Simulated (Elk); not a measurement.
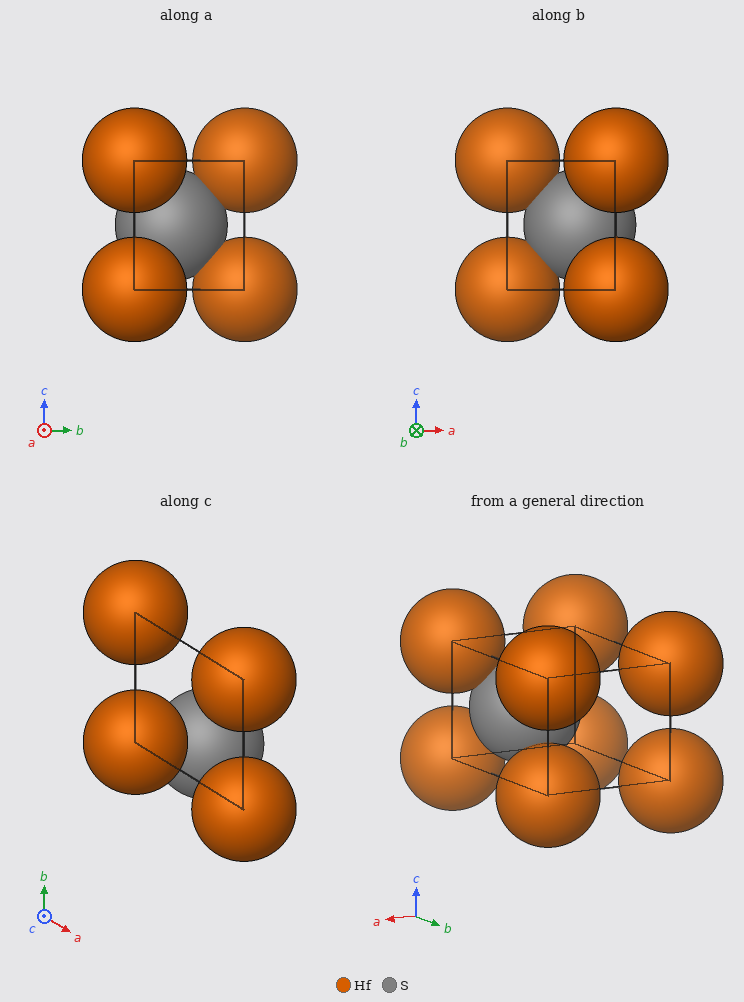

Crystal structure, space-filling style, seen along the a axis, along the b axis, along the c axis and from a general direction. Thin lines show the unit cell, with boundary atoms drawn in all their periodic places.

The box has a = 3.386 Å, b = 3.444 Å, c = 3.429 Å, α = 90.00°, β = 90.00°, γ = 121.71°.

Question: Count the atoms and give the formula.

Answer: HfS. The cell holds 1 Hf, 1 S, counting shared atoms by their share.

Question: What is the undistorted parent?

Answer: Strictly the space group is Pm (No. 6, within 0.01 Å). It is a distorted form of a primitive hexagonal structure, space group P-6m2 (No. 187) within 0.25 Å: tungsten carbide (WC) type.

The structure was taken from a structure listed in the Materials Project. The cell was then strained or its atoms displaced on purpose. It was run through Elk as a DFT input.

The Elk run behind this (2 atoms in its input) took 2.7 min on one thread (processor not recorded).
